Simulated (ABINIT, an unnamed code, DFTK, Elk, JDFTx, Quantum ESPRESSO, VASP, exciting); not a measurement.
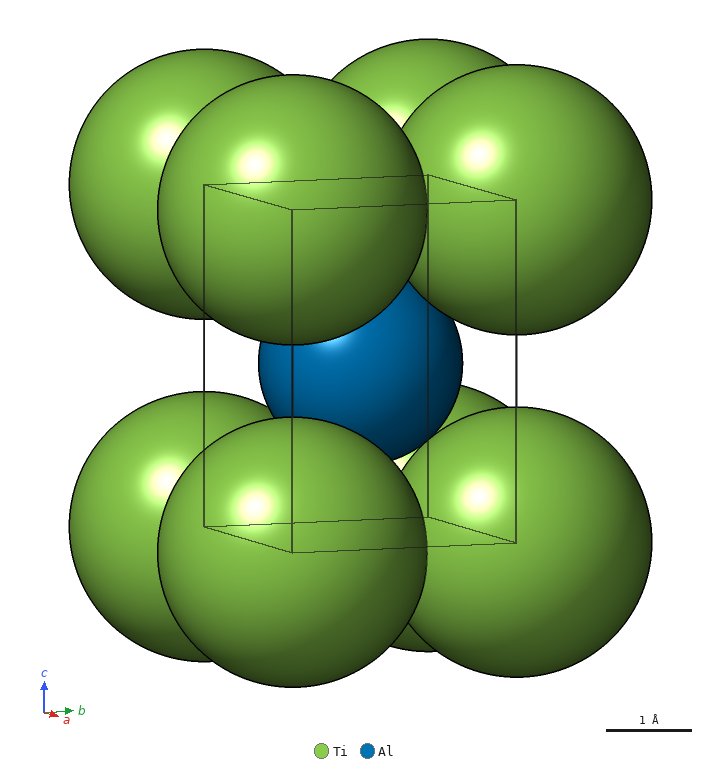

TiAl, CuAu (L1₀) type, space group P4/mmm (No. 123), a = 2.837 Å, b = 2.837 Å, c = 4.059 Å, α = 90.00°, β = 90.00°, γ = 90.00° (16.34 Å³/atom). Drawn in the space-filling manner and seen slightly off an axis. The conventional unit cell is drawn as a box. The cell is a structure as deposited in the Crystallography Open Database.

The cell was scaled uniformly, at fixed shape and fractional positions, in eight programs or potential sets. Alike in all runs: functional PBE; k mesh 9 × 9 × 7 on the run's cell of 2 atoms; occupations fermi-dirac, width 0.05 eV; no spin polarisation; no spin-orbit coupling.

Energies from Elk (all-electron):

```tsv
volume (Å³/atom)	E − E(lowest point) (meV/atom)
15.358	18.37
15.685	6.89
16.012	0.95
16.338	0.00
16.665	3.59
16.992	11.27
17.319	22.67
```

Question: What equilibrium volume and bulk modulus do these points give?

Answer: V0 = 16.24 Å³/atom, B0 = 114 GPa and B0′ = 3.9. V0 lies 0.6 % below the volume of the cell as given.

The same fit in all programs:

| program | V0 (Å³/atom) | B0 (GPa) | B0′ |
| --- | --- | --- | --- |
| Elk (all-electron) | 16.24 | 114 | 3.9 |
| DFTK (PseudoDojo 0.4.1 standard) | 16.23 | 114 | 3.9 |
| ABINIT (JTH PAW PBE v2.0) | 16.26 | 114 | 3.9 |
| exciting (all-electron) | 16.25 | 113 | 3.6 |
| unnamed-code LAPW (all-electron) | 16.24 | 114 | 3.9 |
| Quantum ESPRESSO (SSSP 1.3 efficiency) | ? | ? | ? |
| JDFTx (PseudoDojo 0.5 standard) | 16.23 | 114 | 3.9 |
| VASP (PBE potentials, release 64 Ti_sv, Al) | 16.24 | 114 | 3.9 |

Question: Estimate the row of Quantum ESPRESSO (SSSP 1.3 efficiency).

Answer: V0 = 16.24 Å³/atom, B0 = 114 GPa and B0′ = 3.9. The other rows span 16.23 to 16.26 Å³/atom and 113 to 114 GPa.

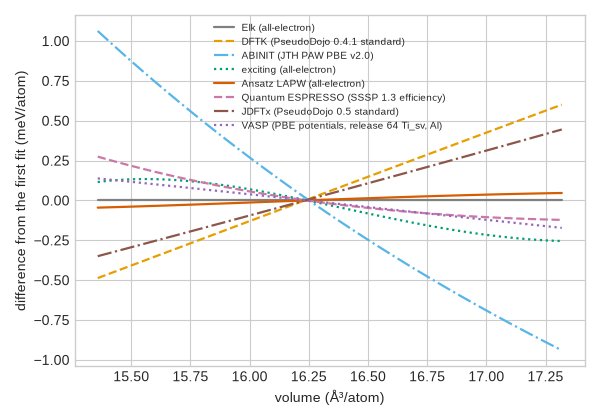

Each fitted curve, counted from its own minimum, less that of Elk (all-electron). With one functional throughout, the spread comes from potentials, basis sets and numerical settings; B0′ is uncertain by a few tenths over so narrow a range.

Caveat: the cell was scaled at fixed shape and fractional positions, which overstates the stiffness of a crystal with free parameters, most of all of layers and chains.

Wall time of the runs with 2 atoms in the input: PBE equation of state in the unnamed code, 93 s on one thread. They ran on various AMD EPYC, Arm Neoverse and Intel Xeon processors. The hosts were shared with other jobs. The unnamed code was a development build. The version of Quantum ESPRESSO was 7.5.
